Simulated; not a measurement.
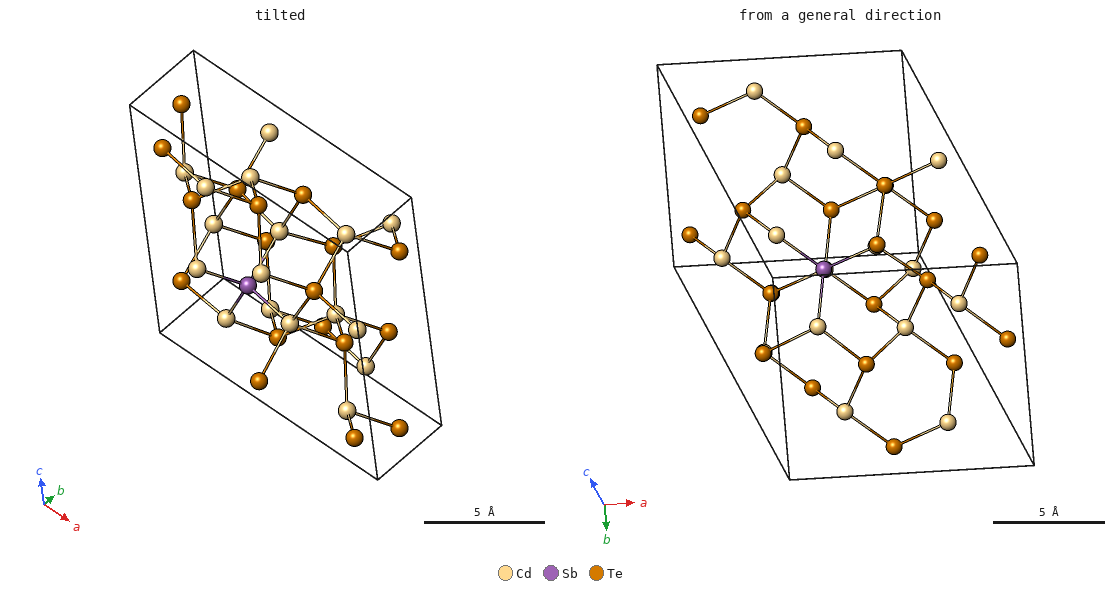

The figure gives a ball-and-stick picture of the atoms, viewed slightly off an axis and from a general direction. The parallelepiped is the supercell. The host is CdTe, in a cell of 32 sites, and the cell carries a charge of -1.

Question: Name the defect and give its surroundings.

Answer: Antimony on a tellurium site (a substitutional impurity). It is bonded to four Cd in a tetrahedral arrangement at about 2.8 Å.

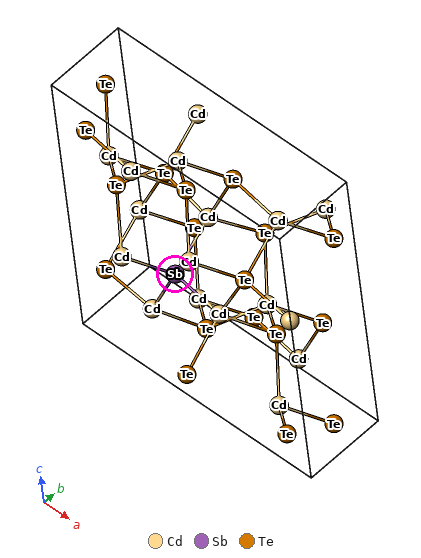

The same cell with a ring at the defect's site.

The atoms were relaxed in the host's cell with DFT PBE, scalar-relativistic, plane waves, PAW.

Timing: the PBE relaxation behind this (32 atoms in its input) took 7.5 min (wall time) on 4 threads of Intel Xeon at 2.5 GHz (Skylake/Cascade Lake), with a peak memory of 6.7 GiB. The machine was shared, and the program was a development build.
